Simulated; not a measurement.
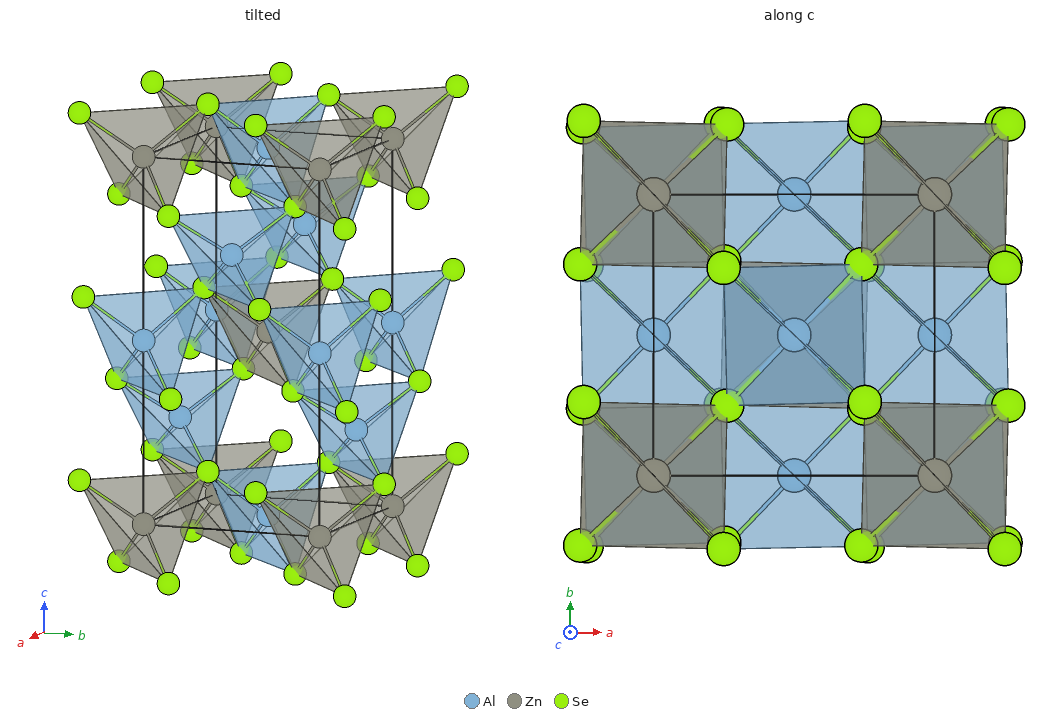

This polyhedral model is shown slightly off an axis and along the c axis. Thin lines show the conventional unit cell, with boundary atoms drawn in all their periodic places. Some atoms of the next cells are drawn as well.

Al2ZnSe4, space group I-4 (No. 82), a = 5.573 Å, b = 5.573 Å, c = 10.901 Å, α = 90.00°, β = 90.00°, γ = 90.00°. Origin of the cell: a structure listed in the Materials Project. Earlier steps of the study may have refined or changed the cell and positions. It was the input of a calculation with the program.

This one geometry was computed with an electronic-structure code (DFT, plane waves, PAW) at six levels of theory: LDA, r2SCAN, PBE with spin-orbit coupling, HSE06, PBE0 and r2SCANh. It was relaxed beforehand with r2SCAN.

Which level gives the highest pressure at this volume, and what does that say about its equilibrium volume?

Highest: PBE with spin-orbit coupling (1.8 GPa), which points to the largest equilibrium volume. Lowest, with the smallest volume: LDA (-2.3 GPa). Levels within 0.5 GPa of each other can't be told apart.

How does the band gap change with the level of theory?

LDA: a gap of 2.05 eV, direct; PBE with spin-orbit coupling: a gap of 2.16 eV, direct; r2SCAN: a gap of 2.87 eV, direct; HSE06: a gap of 3.30 eV, direct; r2SCANh: a gap of 3.44 eV, direct; PBE0: a gap of 3.95 eV, direct.

Collect the results in a table.

| level | cutoff (eV) | k-mesh of the run's cell | gap (eV) | pressure (GPa) |
| --- | --- | --- | --- | --- |
| LDA | 420 | 6×6×6 | 2.05 | -2.3 |
| r2SCAN | 500 | 6×6×6 | 2.87 | 0.0 |
| PBE with spin-orbit coupling | 420 | 6×6×6 | 2.16 | 1.8 |
| HSE06 | 420 | 4×4×4 | 3.30 | 0.3 |
| PBE0 | 420 | 4×4×4 | 3.95 | 0.2 |
| r2SCANh | 500 | 4×4×4 | 3.44 | -0.3 |

Gaps are taken on the k-mesh or band path of each run.

Cost: 6 timed runs behind this (inputs of 7 atoms) needed 18 s to 4.4 min of wall time each (median 90 s), on 2 threads of AMD EPYC 7R13 (Zen 3), plus one NVIDIA H100 GPU for 4 of the runs. Of these: LDA single point, 18 s on 2 threads; r2SCAN single point, 34 s on 2 threads; r2SCANh single point, 2 min on one NVIDIA H100 GPU, with 2 threads; HSE06 single point, 2.9 min on one NVIDIA H100 GPU, with 2 threads; PBE0 single point, 4.4 min on one NVIDIA H100 GPU, with 2 threads. This isn't a like-for-like benchmark. The hosts were shared, so the times are rough. The program was a development build.
